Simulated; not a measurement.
Consider MgS.

The calculation's input:

```
crystal:
  lattice:
    - [-2.0173112034, 3.494085499, -6.43229418]
    - [-2.0173112034, 3.494085499, 6.43229418]
    - [8.0692448136, 0.0, 0.0]
  atoms:
    - { symbol: Mg, position: [0.9180312677, 0.4149254568, 0.3278385314] }
    - { symbol: Mg, position: [0.4141020843, 0.9155281475, 0.3263120406] }
    - { symbol: Mg, position: [0.923652212, 0.4220879554, 0.8271612208] }
    - { symbol: Mg, position: [0.4227333461, 0.9078788201, 0.8310444658] }
    - { symbol: Mg, position: [0.8303041454, 0.8345311555, 0.158161775] }
    - { symbol: Mg, position: [0.3503933476, 0.3420331992, 0.1710972549] }
    - { symbol: Mg, position: [0.8404314254, 0.8428561212, 0.6755482866] }
    - { symbol: Mg, position: [0.3236270008, 0.3212503655, 0.6694779866] }
    - { symbol: S, position: [0.1486545739, 0.5257836857, 0.1655972499] }
    - { symbol: S, position: [0.6392864262, 0.0208304478, 0.1643282284] }
    - { symbol: S, position: [0.1324266569, 0.5075397823, 0.6532154479] }
    - { symbol: S, position: [0.6441269628, 0.0273220869, 0.6672219916] }
    - { symbol: S, position: [0.7298472311, 0.6112219158, 0.341119128] }
    - { symbol: S, position: [0.2256152472, 0.0996978511, 0.3410322957] }
    - { symbol: S, position: [0.7233326343, 0.6036920326, 0.8300328769] }
    - { symbol: S, position: [0.2349619508, 0.1071883732, 0.8475799445] }
basis:
  ecutwfc: 420
kpoints:
  mp_grid: { grid: [4, 4, 4] }
hamiltonian:
  xc: pbe
scf:
  occupations: { method: fermi_dirac, width: 0.02 }
output:
  forces: true
  stress: true
  eigenvalues: true
  populations: true
  write_density: true
  write_potential: true
  elf: true
  volumetric_format: npy
```

Command:

```sh
dft run input.yaml --threads 4 --pin off --max-ram 5120MiB --backend cpu --events-out ev --progress --plain --runs-dir out
```

Below, planes, directions and counts refer to the conventional cell (a = 7.59 Å, b = 7.59 Å, c = 8.07 Å, α = 105.41°, β = 105.41°, γ = 115.80°).

Space group P1; a cell that goes back to a database of computed crystals (as listed there, or changed since), not necessarily the ambient phase; not relaxed (largest force 0.7 eV/Å).

Theory: DFT PBE, scalar-relativistic, plane waves, PAW.

What can the converged valence pseudo-density and electron localisation function tell about the bonding?

Answer. Mg–S (2.40 Å): the density is about 0.4 e/Å³ at the midpoint; the ELF peaks at about 0.90 in the valence shell of S, 0.8 Å from its nucleus, and falls to about 0.05 next to Mg; a closed-shell, largely ionic contact.
Mg–S (2.40 Å): the density is about 0.4 e/Å³ at the midpoint; the ELF peaks at about 0.90 in the valence shell of S, 0.8 Å from its nucleus, and falls to about 0.05 next to Mg: an ionic contact with no shared pair.
Mg–S (2.47 Å): ρ at the midpoint is about 0.36 e/Å³; the ELF peaks at about 0.90 in the valence shell of S, 0.9 Å from its nucleus, and falls to about 0.05 next to Mg: an ionic contact with no shared pair.
Mg–S (2.49 Å): ρ is about 0.34 e/Å³ halfway; the ELF peaks at about 0.90 in the valence shell of S, 0.9 Å from its nucleus, and falls to about 0.05 next to Mg; a closed-shell, largely ionic contact.

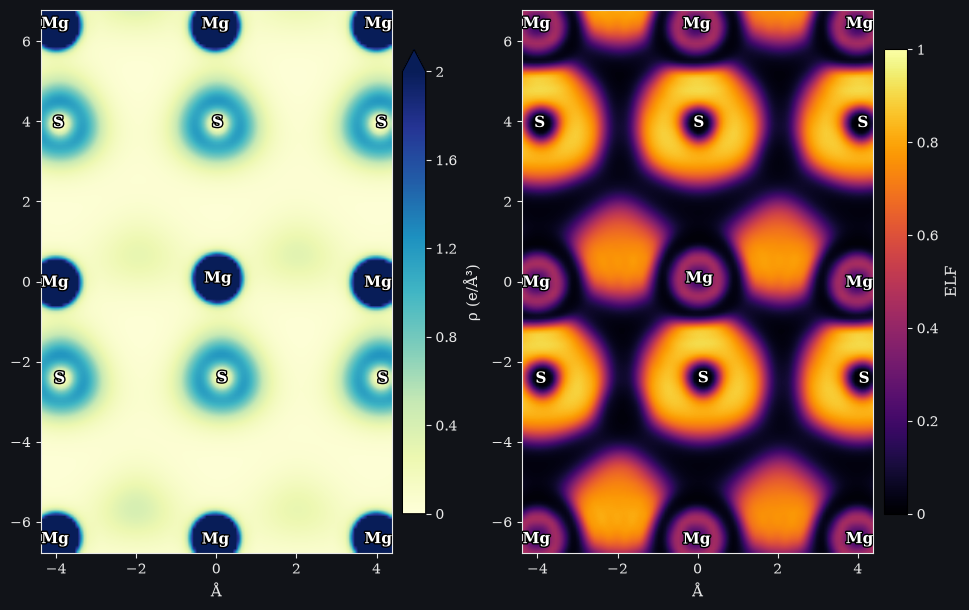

Computed valence pseudo-density and electron localisation function on the (110) plane of the conventional cell, in this order. 

The density is the valence pseudo-density of a PAW calculation; it isn't the true density close to the nuclei.

Run time: the PBE single point behind this (16 atoms in its input) took 26 s of wall time on 4 threads (processor not recorded). The program was a development build.
